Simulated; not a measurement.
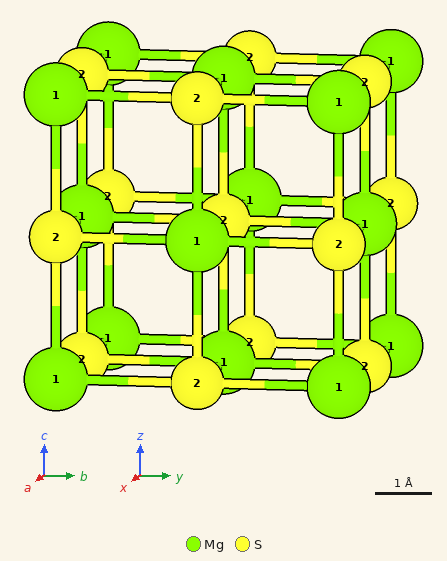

Solid MgS (Fm-3m): the cell is strained equally along x and y and separately along z, with the atoms kept at their fractional coordinates. x, y and z are the Cartesian axes of the input. The picture shows the reference cell. A ball-and-stick model of the conventional cell (4 times the calculation's cell), seen slightly off an axis. Lengths and directions refer to the drawn axes.

All numbers below come from an electronic-structure code, DFT PBEsol, scalar-relativistic, plane waves, PAW. (plane-wave cutoff 420 eV; k-point mesh 8 × 8 × 8; occupations gaussian; smearing width 0.05 eV; no spin polarisation). Energies (free energies at the smearing named) are counted from the cell as listed in its source, which wasn't relaxed.

Input file:
```yaml
crystal:
  lattice:
    - [0.0, 2.60165, 2.60165]
    - [2.60165, 0.0, 2.60165]
    - [2.60165, 2.60165, 0.0]
  atoms:
    - { symbol: Mg, position: [0.0, 0.0, 0.0] }
    - { symbol: S, position: [0.5, 0.5, 0.5] }
basis:
  ecutwfc: 420
kpoints:
  mp_grid: { grid: [8, 8, 8] }
hamiltonian:
  xc: pbesol
scf:
  occupations: { method: gaussian, width: 0.05 }
output:
  forces: true
  stress: true
  eigenvalues: true
```

Run as
```bash
dft run input.yaml --threads 1 --pin off --max-ram 2560MiB --backend cpu --events-out ev --progress --plain --runs-dir out
```

### Predict the energy profile on a grid with rows −0.050, −0.025, 0.000, 0.025, 0.050 and columns −0.050, −0.025, 0.000, 0.025, 0.050 (strain along x and y; strain along z).

Rows: strain along x and y; columns: strain along z; values in meV/atom.

```
        −0.050  −0.025  0.000  0.025  0.050
−0.050    93.1    65.0   50.8   47.3   51.6
−0.025    39.6    17.3    8.7   10.4   19.7
 0.000    19.2     2.9    0.0    7.0   21.3
 0.025    24.1    13.9   16.7   29.2   48.6
 0.050    48.1    44.0   52.6   70.5   95.0
```

In pairs of (strain along x and y; strain along z): the lowest computed point lies at (0.000, 0.000) (0.0 meV/atom), the highest at (0.050, 0.050) (95.0 meV/atom). The valley is tilted: raising the in-plane strain is made harder by raising the strain along z (cross term 0.34 of the geometric mean of the two curvatures). Over the ranges scanned the energy rises more along the first axis, the in-plane strain. The pressure runs from −9.0 GPa at (0.050, 0.050) to 14.7 GPa at (−0.050, −0.050).

Timing: 25 of the runs behind this (PBEsol single point; inputs of 2 atoms) took 0.86 to 1.9 s of wall time each (median 1.6 s), on one thread of Arm Neoverse N1 or Arm Neoverse V1. The hosts were shared with other jobs. The program was a development build.
